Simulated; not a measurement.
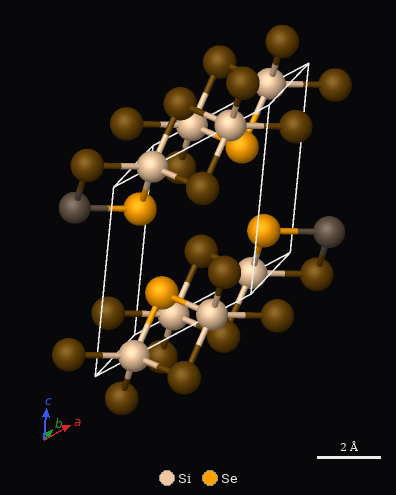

The image is a ball-and-stick drawing of a crystal, viewed slightly off an axis. The edges of the conventional unit cell are marked. Atoms just outside the outline that bond to atoms inside are added, in fainter colours.

SiSe₂, space group P-1 (No. 2), a = 5.848 Å, b = 5.980 Å, c = 6.204 Å, α = 63.25°, β = 63.38°, γ = 89.97°. Provenance: a structure listed in the Materials Project. The cell was then strained or its atoms displaced on purpose. The program was used for an electronic-structure calculation on it.

This one geometry was computed with an electronic-structure code (DFT, plane waves, PAW) at three levels of theory: HSE06, r2SCAN and PBE.

**Which level gives the highest pressure at this volume, and what does that say about its equilibrium volume?**

Highest: PBE (2.4 GPa), which points to the largest equilibrium volume. Lowest, with the smallest volume: HSE06 (0.7 GPa) and r2SCAN (0.7 GPa). Levels within 0.5 GPa of each other can't be told apart.

**How does the band gap change with the level of theory?**

PBE: a gap of 1.68 eV, indirect; r2SCAN: a gap of 2.03 eV, indirect; HSE06: a gap of 2.62 eV, indirect.

**Collect the results in a table.**

| level | cutoff (eV) | k-mesh of the run's cell | gap (eV) | pressure (GPa) |
| --- | --- | --- | --- | --- |
| HSE06 | 420 | 4×4×4 | 2.62 | 0.7 |
| r2SCAN | 500 | 6×6×6 | 2.03 | 0.7 |
| PBE | 420 | 6×6×6 | 1.68 | 2.4 |

Gaps are taken on the k-mesh or band path of each run.

Wall times with 6 atoms in the input: PBE single point, 6.7 s; r2SCAN single point, 14 s; HSE06 single point, 2.9 min. They ran on 4 threads of Intel Xeon 6975P-C (Granite Rapids). Launch command: `dft run input.yaml --threads 4 --pin off --max-ram 4608MiB --backend cpu --events-out ev --progress --plain --runs-dir out`. This isn't a like-for-like benchmark. The hosts were shared, so the times are rough. The program was a development build.
